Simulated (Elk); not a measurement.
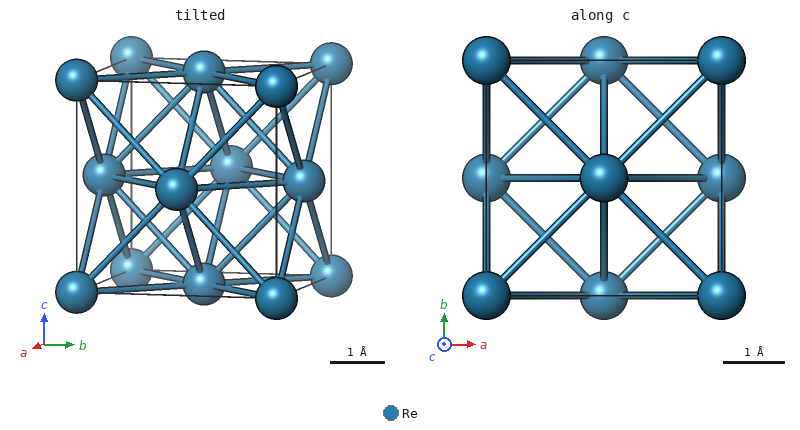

The image is a ball-and-stick drawing of a crystal, viewed slightly off an axis and along the c axis. The wireframe shows the drawn cell (a repeat of the simulation cell).

The cell measures a = 3.86 Å, b = 3.86 Å, c = 3.98 Å, α = 90.00°, β = 90.00°, γ = 90.00°.

The bonds drawn are Re–Re up to 3.06 Å (cut-off distances).

**How many atoms does the box hold, once sharing is allowed for?**

4 (rhenium), counting shared atoms by their share.

**How do the bonded atoms link up through the crystal?**

The bonds build a three-dimensional framework.

**From which higher-symmetry structure does this one deviate slightly?**

Strictly the space group is I4/mmm (No. 139, within 0.01 Å). It is a distorted form of a face-centred cubic structure, space group Fm-3m (No. 225) within 0.25 Å: face-centred cubic (Cu type).

Starting structure: a structure listed in the Materials Project. The cell was then strained or its atoms displaced on purpose. A calculation with Elk used it as input.

The Elk run behind this took 53 s of wall time on one thread (processor not recorded).
